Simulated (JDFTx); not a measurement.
# Ca: 7 runs along one coordinate

System: Ca (1 atom in the cell).
Method: Kohn-Sham DFT of a periodic cell, PBE, PseudoDojo-SR-PBE-0.5-standard, no spin polarisation (JDFTx 1.7.0 (patched build)).

The 7 runs differ only in the geometry, by an even scaling of the cell at fixed fractional positions. The structure derives from an entry of the Crystallography Open Database.

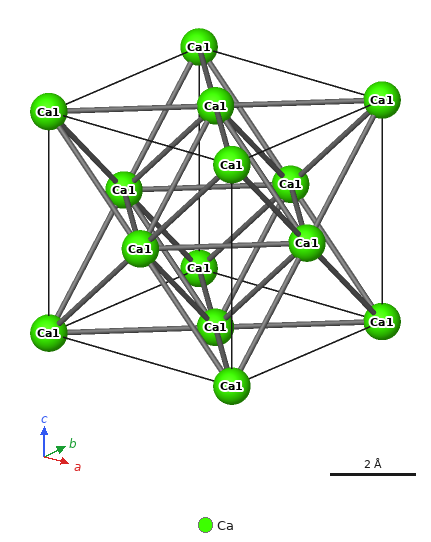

Figure 1. The structure of run 4 (ball-and-stick view of the cell 4 times as large as that of the calculation, set on its symmetry axes, seen at an oblique angle; atoms are numbered from 1 in the order of the input).

## Input of run 4
```
lattice \
    0.0000000000     5.2802727374     5.2802727374 \
    5.2802727374     0.0000000000     5.2802727374 \
    5.2802727374     5.2802727374     0.0000000000
coords-type Lattice
ion Ca     0.0000000000     0.0000000000     0.0000000000 1

ion-species pseudo/Ca.upf
elec-cutoff 34
elec-ex-corr gga-PBE
kpoint-folding 8 8 8
elec-smearing Fermi 0.0018374661
elec-n-bands 10
electronic-SCF nIterations 100 energyDiffThreshold 1e-08
electronic-minimize nIterations 30 energyDiffThreshold 1e-7
forces-output-coords Cartesian

dump-name run.$VAR
dump End Ecomponents EigStats BandEigs Kpoints Forces Stress ElecDensity Dtot KEdensity
```

Command:
```bash
jdftx -c 1 -i Ca.in -o Ca.out
```

Run 6 differs from it as follows:
```diff
-    0.0000000000     5.2802727374     5.2802727374 \
-    5.2802727374     0.0000000000     5.2802727374 \
-    5.2802727374     5.2802727374     0.0000000000
+    0.0000000000     5.3497579787     5.3497579787 \
+    5.3497579787     0.0000000000     5.3497579787 \
+    5.3497579787     5.3497579787     0.0000000000
```

## Results, with one run withheld

| run | volume per atom (Å³) | free energy per atom, from the lowest run given (meV) | pressure (GPa) |
| --- | --- | --- | --- |
| 1 | 41.014 | 1.63 | 0.46 |
| 2 | 41.886 | 0.00 | 0.09 |
| 3 | 42.759 | 0.37 | −0.25 |
| 4 | 43.632 | 2.57 | −0.57 |
| 5 | 44.504 | 6.45 | −0.89 |
| 6 | 45.377 | ? | ? |
| 7 | 46.250 | 18.66 | −1.44 |

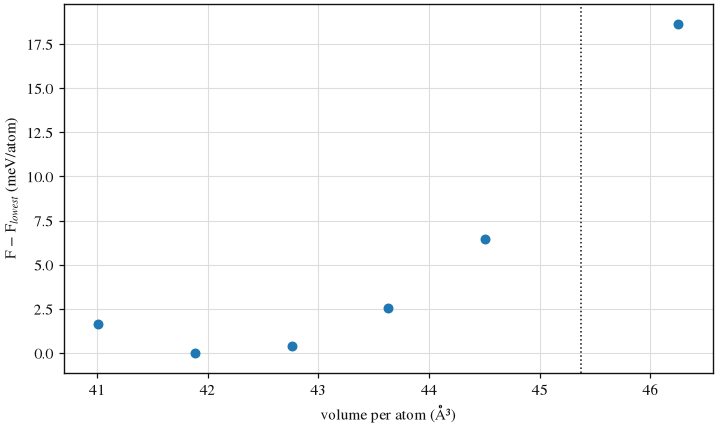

Figure 2. Free energy per atom of the runs given; the dotted line marks run 6.

Fit the runs given and predict run 6.

A cubic polynomial in V^(−2/3) (the Birch–Murnaghan form), fitted to the 6 runs given, misses them by under 0.01 meV per atom. With x = V^(−2/3) − 0.08112 Å⁻², it reads F = 1.4806 − 2185.2 x + 7.628e+05 x² − 2.8365e+06 x³ (meV per atom). At run 6 it gives 11.85 meV per atom, and the run itself gives 11.86. The slope of the fit gives a pressure −dF/dV of −1.12 GPa there, and the run prints −1.13 GPa. The fit has its minimum at 42.152 Å³ per atom, where V d²F/dV² gives 17.3 GPa: the bulk modulus at this level, since symmetry fixes the shape and the positions.

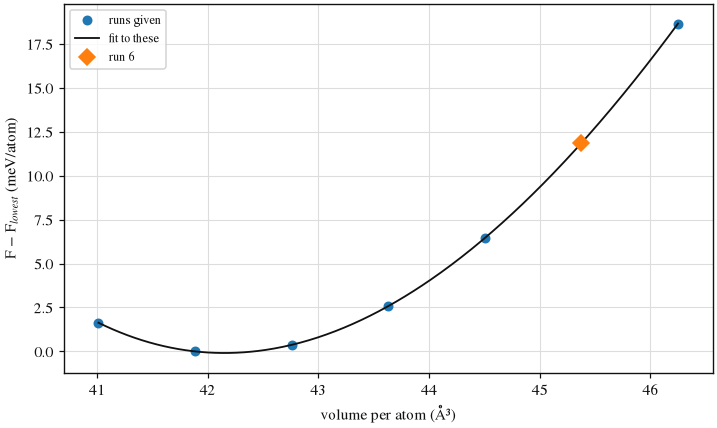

Figure 3. The fit and the withheld run.

## Some lines of the output (run 6)
```
[...]
unit cell volume = 306.219
     Etot =      -36.8942603820108914
        F =      -36.8947168855417047
	HOMO-LUMO gap: +0.003590
	Optical gap  : +0.019539 at state 25 ( [ +0.125000 +0.375000 -0.375000 ] spin 0 )
```

Run times: 7 timed runs behind this (PBE equation of state) needed 24 to 34 s of wall time each (median 27 s), on one thread of Intel Xeon Platinum 8488C (Sapphire Rapids). The hosts were shared with other jobs, which can slow a run.
